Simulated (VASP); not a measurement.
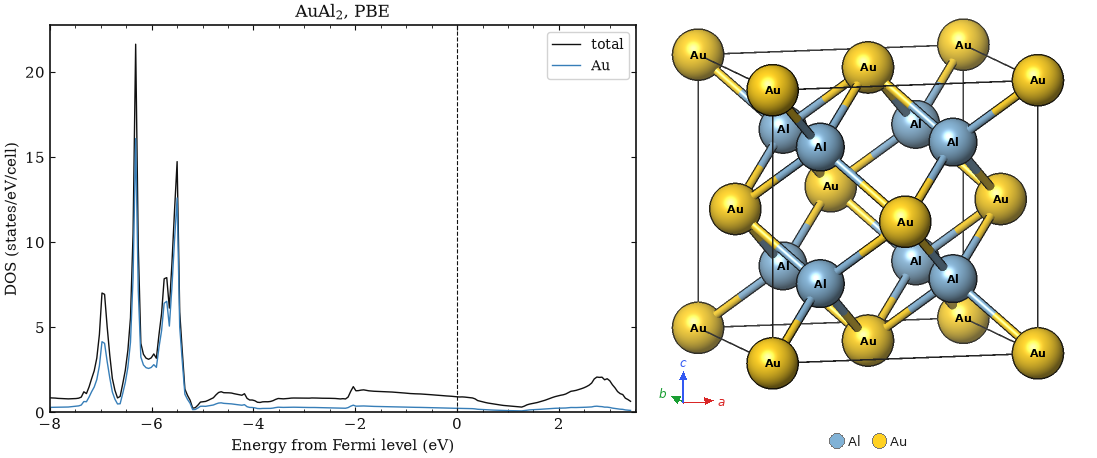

Density of states, beside the structure. Energies are counted from the Fermi level. The partial curves are projected inside the PAW spheres; the rest of the total lies in parts that aren't drawn and between the spheres.

Calculation on fluorite-type AuAl₂, space group Fm-3m, 3 atoms in the primitive cell; cubic a = 6.000 Å.

Method: PBE, VASP PAW PBE potentials, release 64 (Al, Au), no spin polarisation, no spin-orbit coupling, 12×12×12 k mesh in the self-consistent step, 520 eV cutoff, Methfessel-Paxton smearing of 0.1 eV (VASP 6.6.1).

Q: Metal or insulator, and how many states lie at the Fermi level?

A: It is a metal. The density of states at the Fermi level is about 0.93 per eV and cell (mean within 0.25 eV), or 0.31 per atom.

The density of states was taken on a 18×18×18 mesh with the tetrahedron method. Spin-orbit coupling is left out, which matters for Au.

Timing: the VASP run behind this (3 atoms in its input) took 31 s on 4 MPI ranks of Intel Xeon Platinum 8259CL (Skylake/Cascade Lake). Command: `mpirun -np 4 vasp_std > vasp.out`. The host was shared, so the time is rough.
